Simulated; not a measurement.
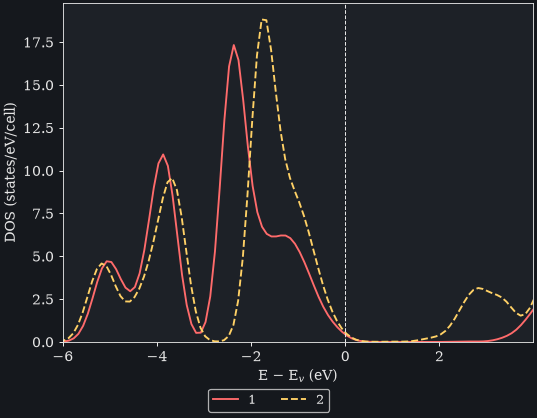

Total densities of states of wurtzite CuI, space group P6_3mc (No. 186), 4 atoms in the cell (a = 4.310 Å, c = 7.090 Å (hexagonal axes)), by two methods on the same cell. The DOS curves are built from the levels of the k mesh with Gaussians 0.55 eV wide, which also blur the band edges; ripples of that width can come from the mesh. Each is counted from its own valence-band top.

Question: Which curve is which? The methods: HSE06, PBEsol.

Answer: 1 is HSE06; 2 is PBEsol. HSE06 gives a gap of 2.62 eV and PBEsol gives a gap of 0.99 eV.

Settings. HSE06: built-in PAW, no spin polarisation, no spin-orbit coupling, 6×6×4 k mesh, 420 eV cutoff, Fermi-Dirac smearing of 0.05 eV. PBEsol: built-in PAW, no spin polarisation, no spin-orbit coupling, 7×7×4 k mesh, 420 eV cutoff, Fermi-Dirac smearing of 0.05 eV.

Gaps are the smallest over all k points computed. Spin-orbit coupling is left out, which matters for I. The PAW data sets were made with another functional. The usual form of CuI is zincblende. PBEsol: odd divisions of the mesh miss points on the zone boundary, where band edges often lie, so the gap on the mesh can be too wide. LDA, GGA and most meta-GGA functionals understate gaps.

Wall times with 4 atoms in the input: PBEsol single point, 12 s on one thread of Intel Xeon at 2.3 GHz; HSE06 band structure, 2.2 min on one NVIDIA H100 GPU, with 2 threads of AMD EPYC 7R13 (Zen 3). The times give a sense of scale, and aren't a controlled comparison. The hosts were shared, and the program was a development build.
